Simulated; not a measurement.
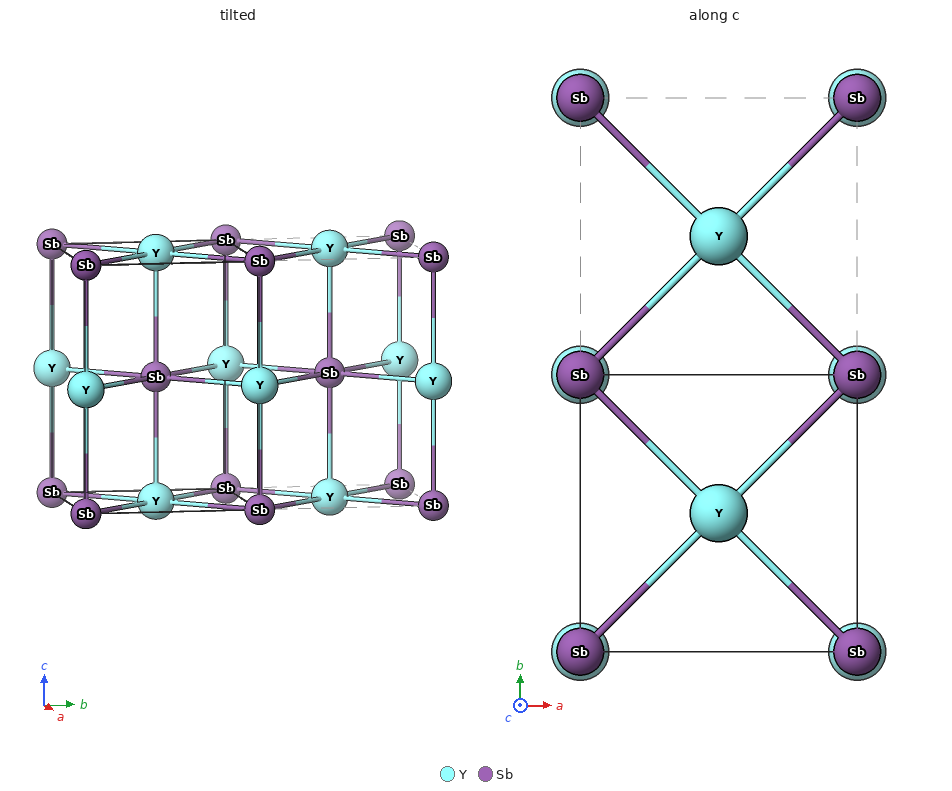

The figure gives a ball-and-stick picture of the atoms, viewed slightly off an axis and along the c axis. The drawing covers 1×2×1 cells, and the solid lines enclose one simulation cell.

The input file of the run:
```yaml
crystal:
  lattice:
    - [3.1021527128, 3.1021527128, 0.0]
    - [-3.1021527128, 3.1021527128, 0.0]
    - [0.0, 0.0, 6.2043054255]
  atoms:
    - { symbol: "Y", position: [0.5, 0.5, 0.0] }
    - { symbol: "Y", position: [0.0, 0.0, 0.5] }
    - { symbol: Sb, position: [0.0, 0.0, 0.0] }
    - { symbol: Sb, position: [0.5, 0.5, 0.5] }
basis:
  ecutwfc: 420
kpoints:
  mp_grid: { grid: [10, 10, 8] }
hamiltonian:
  xc: pbe
scf:
  occupations: { method: gaussian, width: 0.1 }
output:
  forces: true
  stress: true
  eigenvalues: true
```

Method: DFT PBE, scalar-relativistic, plane waves, PAW; wavefunction cutoff 420 eV, a 10×10×8 mesh of k-points, Gaussian smearing of 0.1 eV, no spin polarisation.

Question: Is the electronic structure metallic or gapped?

Answer: No gap: in this calculation bands cross the Fermi level.

Question: Under what pressure is the structure?

Answer: The computed pressure is 0.0 GPa, close to zero.

The initial geometry was a structure as deposited in the Crystallography Open Database. Earlier steps of the study may have refined or changed the cell and positions. It was run through an electronic-structure code as a DFT input.

Run time: a run of the PBE single point behind this (4 atoms in its input) took 8.8 s (wall time) on one thread (processor not recorded). Launch command: `dft run input.yaml --threads 1 --pin off --max-ram 1331MiB --backend cpu --events-out ev --progress --plain --runs-dir out`. The program was a development build.
